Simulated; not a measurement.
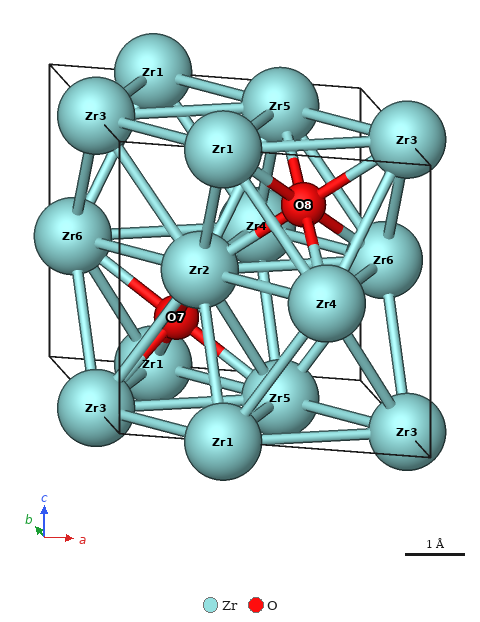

**Figure 1.** The input geometry (ball-and-stick view of the cell of the calculation, seen slightly off an axis; atoms are numbered from 1 in the order of the input). Near neighbours in the crystal (not all of them lie inside the picture): Zr has 2 O at 2.28 Å and 12 Zr at 3.20 to 3.24 Å; O has 6 Zr at 2.28 Å.

Band-structure calculation, with input and output: Zr₃O

The run: band-structure calculation of Zr₃O (P6₃22, 8 atoms in the cell). Method and program: DFT, PBE, all-electron PAW with datasets made for the crystal, scalar-relativistic, no spin polarisation.

The structure derives from an entry of the Crystallography Open Database. It belongs to a series of runs on one base structure; here: datasets made for the crystal in place of LAPW. Figures and captions count atoms from 1; the log counts them from 0 in places.

### Input
```yaml
crystal:
  lattice:
    - [5.6172009101, 0.0, 0.0]
    - [-2.8086004551, 4.8646386863, 0.0]
    - [0.0, 0.0, 5.185]
  atoms:
    - { symbol: Zr, position: [0.3333, 0.0, 0.0] }
    - { symbol: Zr, position: [0.3333, 0.3333, 0.5] }
    - { symbol: Zr, position: [0.0, 0.3333, 0.0] }
    - { symbol: Zr, position: [0.6667, 0.0, 0.5] }
    - { symbol: Zr, position: [0.6667, 0.6667, 0.0] }
    - { symbol: Zr, position: [0.0, 0.6667, 0.5] }
    - { symbol: O, position: [0.3333333333, 0.6666666667, 0.25] }
    - { symbol: O, position: [0.6666666667, 0.3333333333, 0.75] }
kpoints:
  mp_grid: { grid: [4, 4, 4] }
  band_path:
    path:
      - [0.0, 0.0, 0.0]
      - [0.5, 0.0, 0.0]
      - [0.3333333333, 0.3333333333, 0.0]
      - [0.0, 0.0, 0.0]
      - [0.0, 0.0, 0.5]
      - [0.5, 0.0, 0.5]
      - [0.3333333333, 0.3333333333, 0.5]
      - [0.0, 0.0, 0.5]
      - [0.5, 0.0, 0.5]
    npoints: 8
scf:
  occupations: { method: fermi_dirac, width: 0.03 }
hamiltonian:
  xc: pbe
  pseudopotentials: { kind: all_electron, datasets: crystal }
output:
  forces: true
  stress: true
  eigenvalues: true
  efg: { contact_densities: true }
```

Machine: 4 threads of an Arm (aarch64) CPU, shared host.

### Output
```
hamiltonian.pseudopotentials.datasets: crystal makes datasets for this crystal and solves the spheres of its atoms anew in each pass: cutoff 300.0 eV, the density's 1200.0 eV; recipe 2bbd7f80dda5.33, for an error of 0.50 meV an atom under PBE, 4.0 meV for the cell; an energy difference from a run of another recipe may be off by several times the error for the cell, under r2SCAN by more, where some 0.1 meV an atom stays at smaller errors; O in spheres of 1.048 Å, 6 of its electrons in bands; Zr in spheres of 1.222 Å, 12 of its electrons in bands
band count auto-derived: 69 (N_el = 84.0; filled up to band 42; 51 by the electrons, moments and atoms)
Zr: output.efg is read without spin–orbit coupling, which moves field gradients at and beside such atoms by some per cent and up to a factor of two; PAW files take it under magnetization.noncollinear and magnetization.spin_orbit
Engine: dft, aarch64-unknown-linux-gnu
Pseudopotentials: kind: all_electron
Pseudopotential: Zr, paw, valence charge 12, recommended cutoff 300 eV (normal), crystal/all_electron/pbe/scalar/gaussian/Zr, Koelling and Harmon's equation, gaussian nucleus
Pseudopotential: O, paw, valence charge 6, recommended cutoff 300 eV (normal), crystal/all_electron/pbe/scalar/gaussian/O, Koelling and Harmon's equation, gaussian nucleus
Functional definition: PBE
  parameter kappa = 0.804
  parameter beta = 0.06672455060314922
  exchange = pbe_x(kappa = kappa, mu = beta*pi^2/3)
  correlation = pbe_c(beta = beta)
Crystal: 8 atoms, lattice volume = 141.684 Å³
Basis set: ecut = 300 eV, 1689 PW (Γ), exchange–correlation on 64×64×60 points (8 copies of the dense FFT grid, shifted against one another)
Bands: 69, of which v1, the nominal top of the filled ones, is band 42 counted from 1 (41 counted from 0)
Symmetry: 12 space group operations
Space group: P6322 (ITA 182), of the structure as read, at distance tolerance 5.2e-5 Å
k-points: 12 of 64
Non-local potential: Zr, projectors of the file, l = 0: 2, l = 1: 2, l = 2: 1
Non-local potential: O, projectors of the file, l = 0: 1, l = 1: 2
PAW form: soft (Blöchl's): semilocal exchange-correlation on the pseudo side does not see the compensation charge
PAW one-centre angular grid: Zr, 590 points (default); XC on its mesh's 1853 points in the sphere
PAW one-centre angular grid: O, 110 points (default); XC on its mesh's 1961 points in the sphere
Initial density: superposition of atomic densities (neutral atoms: chi_scale 0, normalization atom)
Initial wavefunctions: pseudopotential atomic-orbital guess
Functional: x = pbe(κ = 0.804, μ = 0.2195149727645171), c = pbe(β = 0.06672455060314922)
iter 1 solved again at ethr=1.27e-2 eV; its pass at ethr=1.00e-1 eV (dr2=1.06e1 eV) is discarded
SCF iter   1: F=—  HF=-591667.812852 eV  |F-HF|=—  |Δ(HF+E_count)|=         —  Δρ=8.24e-2  dr2=1.01e1  ethr=1.27e-2  ⟨swp⟩=2.7  Hψ=4188  notcnv=0
preconditioner: auto → Kerker (q_TF=auto, 2.501 Å⁻¹)  [metal: Δε(μ)=0.013 eV  Ē_g=8.109 eV  σ=0.030 eV  W_gap=0.11  n_scr=28 (ndim 8)  ℏωp=17.6 eV  f_vac=0.000  D(μ)=7.19/eV (n_scr^D=70)]
iter 2 solved again at ethr=1.04e-3 eV; its pass at ethr=1.21e-2 eV (dr2=8.73e-1 eV) is discarded
SCF iter   2: F=—  HF=-591665.805246 eV  |F-HF|=—  |Δ(HF+E_count)|=    2.01e0  Δρ=2.43e-2  dr2=8.67e-1  ethr=1.04e-3  ⟨swp⟩=2.2  Hψ=3460  notcnv=0  defer=1
SCF iter   3: F=—  HF=-591665.574064 eV  |F-HF|=—  |Δ(HF+E_count)|=   2.31e-1  Δρ=1.31e-2  dr2=2.71e-1  ethr=1.03e-3  ⟨swp⟩=2.8  Hψ=1668  notcnv=0  defer=2
SCF iter   4: F=—  HF=-591665.537774 eV  |F-HF|=—  |Δ(HF+E_count)|=   3.63e-2  Δρ=5.39e-3  dr2=2.28e-2  ethr=3.23e-4  ⟨swp⟩=3.5  Hψ=2402  notcnv=0  defer=2
SCF iter   5: F=—  HF=-591665.538526 eV  |F-HF|=—  |Δ(HF+E_count)|=   7.53e-4  Δρ=9.67e-4  dr2=1.35e-3  ethr=2.72e-5  ⟨swp⟩=3.0  Hψ=1635  notcnv=0
SCF iter   6: F=—  HF=-591665.543842 eV  |F-HF|=—  |Δ(HF+E_count)|=   5.32e-3  Δρ=3.77e-4  dr2=1.50e-4  ethr=1.61e-6  ⟨swp⟩=2.0  Hψ=1705  notcnv=0
SCF iter   7: F=—  HF=-591665.543861 eV  |F-HF|=—  |Δ(HF+E_count)|=   1.91e-5  Δρ=1.13e-4  dr2=1.48e-5  ethr=1.79e-7  ⟨swp⟩=2.5  Hψ=1352  notcnv=0
SCF iter   8: F=—  HF=-591665.543865 eV  |F-HF|=—  |Δ(HF+E_count)|=   3.94e-6  Δρ=2.01e-5  dr2=5.58e-7  ethr=1.76e-8  ⟨swp⟩=3.0  Hψ=1444  notcnv=0
SCF iter   9: F=-591665.543864 eV  HF=-591665.543864 eV  |F-HF|=2.51e-8  |Δ(HF+E_count)|=   1.23e-7  Δρ=3.99e-6  dr2=3.57e-8  ethr=6.65e-10  ⟨swp⟩=3.0  Hψ=1445  notcnv=0
SCF 1 converged in 9 iterations: F = -591665.543856 eV  dr2 = 3.57e-8
  Residual-converged pass: ⟨swp⟩=3.7  Hψ=1534  notcnv=0  max |occ|·‖R‖ = 6.4e-6 eV (tolerance 6.7e-6 eV)  dr2=3.50e-8  dr2_onsite=1.09e-8  max |Δocc| = 1.3e-9
  greatest PAW one-centre occupation: 0.987 electrons in one spin orbital (limit 2), on the Zr atom at site 4 (counted from 0), in its partial waves of l = 0
NSCF: frozen V_eff on 65 k-points
SCF converged after 9 iterations
Free energy (F): -591665.543856 eV
Harris-Foulkes:  -591665.543856 eV  (|F-HF|=2.51e-8)
Internal energy: -591665.525482 eV  (E = F + TS)
E sigma→0 (E₀):  -591665.534669 eV
Entropy (-TS):   -0.018374 eV (-2.297 meV/atom)
Past the cutoff: the bands carry plane waves up to 1.75 times it, of which those up to 1.5 times it add -0.000310 eV an atom, each by itself; the spheres take 0.000260 eV an atom off the energy for waves past 1.75 times it
By the cutoff:   a pressure is off by up to 0.007 GPa (1.2 times the spheres' own share and the shells' term, over an atom's volume, and 0.004 GPa: a bound that held against runs at twice the plane waves)
Past the cutoffs: a stress includes 0.0034 GPa for waves and charges beyond them, in addition to the slope of what the spheres take
In the spheres:  the bands' charges fall short by 3.2e-7 e at most (sound up to 1e-3)
Fermi energy:    16.690801 eV
--- Per-component energies (eV) ---
  E_band       = -336.350725
  E_kinetic    = 1827.266177
  E_local      = -3358.733532  (includes V_loc(G=0)·N_el)
  E_nonlocal   = 245.053576
  E_hartree    = 1562.661502
  E_xc         = -828.705072
  E_vxc        = -1078.300391  (∫ρ·V_xc dr)
  E_paw        = -594145.060940  (= ΣΔE_a)
  E_vpaw       = -11243.145712  (= ΣTr[D̂ρ^β])
  E_ewald      = -7114.188081
  E_smearing   = -0.018374  (= −TS)
  E_closure    = 10146.180887  (closes the sum)
  Σ components = -591665.543856   (vs F -591665.543856, Δ=0.00e0)
  The terms above E_closure are by the made datasets' own strengths, without shells solved beside the bands.
--- Forces (eV/Å), atoms counted from 1 ---
  atom   1  Zr     0.49791912     0.00000000    -0.00000000
  atom   2  Zr     0.24895956     0.43121060     0.00000000
  atom   3  Zr    -0.24895956     0.43121060     0.00000000
  atom   4  Zr    -0.49791912    -0.00000000     0.00000000
  atom   5  Zr    -0.24895956    -0.43121060     0.00000000
  atom   6  Zr     0.24895956    -0.43121060    -0.00000000
  atom   7  O      0.00000000    -0.00000000     0.00000000
  atom   8  O     -0.00000000     0.00000000     0.00000000
  max |Σ_I F_I| component: 1.67e-16 eV/Å
--- Stress (GPa, compression-positive) ---
        1.608053      -0.000000      -0.000000
       -0.000000       1.608053       0.000000
        0.000000       0.000000       2.459077
  P = ⅓ Tr σ = 1.8917 GPa (18.917 kbar)
--- PAW observables at the nuclei: V_zz in 10²¹ V/m², potentials from the cell's mean, atoms counted from 1 ---
  atom   1  Zr V_zz =    +2.878457   η = 0.7294   by run symmetry: allowed
            electrostatic potential = -5929.171095 V   contact ρ = 490593.428194 e/Å³
  atom   2  Zr V_zz =    +2.878457   η = 0.7294   by run symmetry: allowed
            electrostatic potential = -5929.171097 V   contact ρ = 490593.428209 e/Å³
  atom   3  Zr V_zz =    +2.878457   η = 0.7294   by run symmetry: allowed
            electrostatic potential = -5929.171097 V   contact ρ = 490593.428209 e/Å³
  atom   4  Zr V_zz =    +2.878457   η = 0.7294   by run symmetry: allowed
            electrostatic potential = -5929.171095 V   contact ρ = 490593.428194 e/Å³
  atom   5  Zr V_zz =    +2.878457   η = 0.7294   by run symmetry: allowed
            electrostatic potential = -5929.171097 V   contact ρ = 490593.428209 e/Å³
  atom   6  Zr V_zz =    +2.878457   η = 0.7294   by run symmetry: allowed
            electrostatic potential = -5929.171097 V   contact ρ = 490593.428209 e/Å³
  atom   7  O  V_zz =    -0.664171   η = 0.0000   by run symmetry: allowed
            electrostatic potential = -628.248570 V   contact ρ = 2157.595581 e/Å³
  atom   8  O  V_zz =    -0.664171   η = 0.0000   by run symmetry: allowed
            electrostatic potential = -628.248570 V   contact ρ = 2157.595581 e/Å³
--- Band table (eV; the first three rows and the last of 12) ---
  k-point 0: bands = ["-32.1676", "-32.0149", "-31.9960", "-31.9960", "-31.9942", "-31.9942", "-11.1626", "-10.4749", "-10.4465", "-10.3180", "-10.3180", "-10.3096", "-10.3096", "-10.2009", "-10.0965", "-10.0965", "-10.0859", "-10.0859", "-10.0709", "-9.8246", "-9.8246", "-9.7005", "-9.7005", "-9.6998", "-3.7974", "-2.9217", "9.6168", "10.0187", "10.0187", "10.2542", "10.2542", "10.5700", "12.0877", "14.8601", "15.2651", "15.3301", "15.3301", "15.3471", "15.7378", "15.7378", "16.8244", "17.3488", "17.3488", "17.4737", "17.5298", "17.5298", "18.0710", "18.0710", "18.6077", "18.6077", "19.1369", "19.3405", "20.1021", "20.1021", "20.5921", "20.9206", "20.9206", "20.9755", "20.9755", "21.3927", "21.5426", "21.5426"]
  k-point 1: bands = ["-32.1455", "-32.0376", "-31.9970", "-31.9957", "-31.9944", "-31.9931", "-11.0237", "-10.5212", "-10.5207", "-10.4655", "-10.3645", "-10.3250", "-10.3185", "-10.2796", "-10.1242", "-10.0609", "-10.0534", "-9.9079", "-9.9034", "-9.8493", "-9.8012", "-9.7985", "-9.7173", "-9.7140", "-3.6437", "-3.0282", "9.5695", "9.7053", "9.7076", "10.3210", "10.4656", "10.6721", "12.7348", "14.8902", "15.2748", "15.4080", "15.5117", "15.5631", "15.8042", "16.1236", "16.5858", "16.9036", "17.0342", "17.0614", "17.1815", "17.4119", "18.1390", "18.4868", "18.8785", "18.9652", "19.2072", "19.3631", "19.4106", "19.7781", "19.9568", "20.7332", "20.9184", "20.9719", "21.1608", "21.3066", "21.5545", "21.5916"]
  k-point 2: bands = ["-32.0919", "-32.0919", "-31.9969", "-31.9969", "-31.9932", "-31.9932", "-10.6946", "-10.6946", "-10.6086", "-10.6086", "-10.3961", "-10.3961", "-10.2439", "-10.2439", "-10.1399", "-10.1399", "-9.9721", "-9.9721", "-9.8319", "-9.8319", "-9.7511", "-9.7511", "-9.7470", "-9.7470", "-3.3129", "-3.3129", "9.4193", "9.4193", "9.9609", "9.9609", "10.7170", "10.7170", "14.0769", "14.0769", "15.4375", "15.4375", "15.6510", "15.6510", "16.4897", "16.4897", "16.6507", "16.6507", "16.7224", "16.7224", "16.7576", "16.7576", "18.3586", "18.3586", "18.6878", "18.6878", "19.0621", "19.0621", "20.3897", "20.3897", "20.3933", "20.3933", "20.3985", "20.3985", "20.9851", "20.9851", "21.0189", "21.0189"]
  k-point 11: bands = ["-32.0493", "-32.0493", "-32.0183", "-32.0183", "-32.0149", "-32.0149", "-10.8788", "-10.8788", "-10.4895", "-10.4895", "-10.3533", "-10.3533", "-10.1246", "-10.1246", "-10.0361", "-10.0361", "-9.9373", "-9.9373", "-9.8857", "-9.8857", "-9.8520", "-9.8520", "-9.8169", "-9.8169", "-3.3357", "-3.3357", "9.8000", "9.8000", "10.0928", "10.0928", "10.3266", "10.3266", "14.3752", "14.3752", "14.5746", "14.5746", "15.7160", "15.7160", "15.8299", "15.8299", "16.1999", "16.1999", "16.8993", "16.8993", "17.7571", "17.7571", "18.2937", "18.2937", "18.8203", "18.8203", "19.6382", "19.6382", "20.0889", "20.0889", "20.4668", "20.4668", "20.7324", "20.7324", "21.3453", "21.3453", "21.4764", "21.4764"]
```

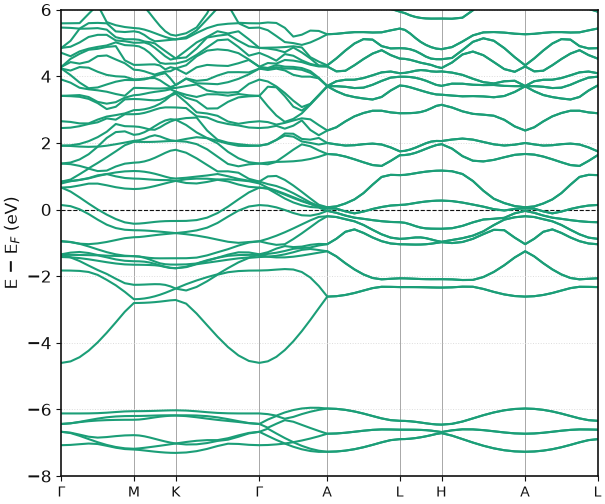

**Figure 2.** Band structure along Γ–M–K–Γ–A–L–H–A–L, with energies from the Fermi level. Bands cross the Fermi level: a metal at this level of theory.

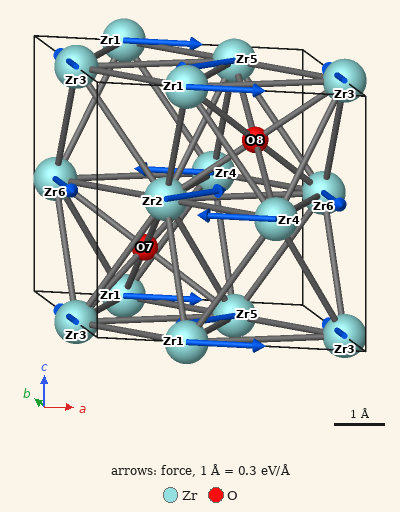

**Figure 3.** Forces on the atoms as blue arrows (ball-and-stick view of the cell of the calculation, seen slightly off an axis; atoms are numbered from 1 in the order of the input). The largest act on all 6 Zr atoms (0.50 eV/Å). The geometry is not a stationary point of this energy.

### Key numbers

| quantity | value |
| --- | --- |
| outcome | converged |
| space group (tolerance 0.01 Å) | P6₃22 (182) |
| electrons in bands (core shells apart) | 84 |
| free energy | −591665.5439 eV |
| Fermi energy | 16.691 eV |
| pressure | 1.89 GPa |
| field gradient V_zz (10²¹ V/m²) | Zr 2.88, Zr 2.88, Zr 2.88, Zr 2.88, Zr 2.88, Zr 2.88, O −0.66, O −0.66 |
| electronic character | metal |
| largest force (length of the vector) | 0.498 eV/Å |
| wall time | 2 min (CPU time 7.8 min) |
| peak memory | 2.4 GiB |

The program warns: the field gradients leave out spin–orbit coupling.
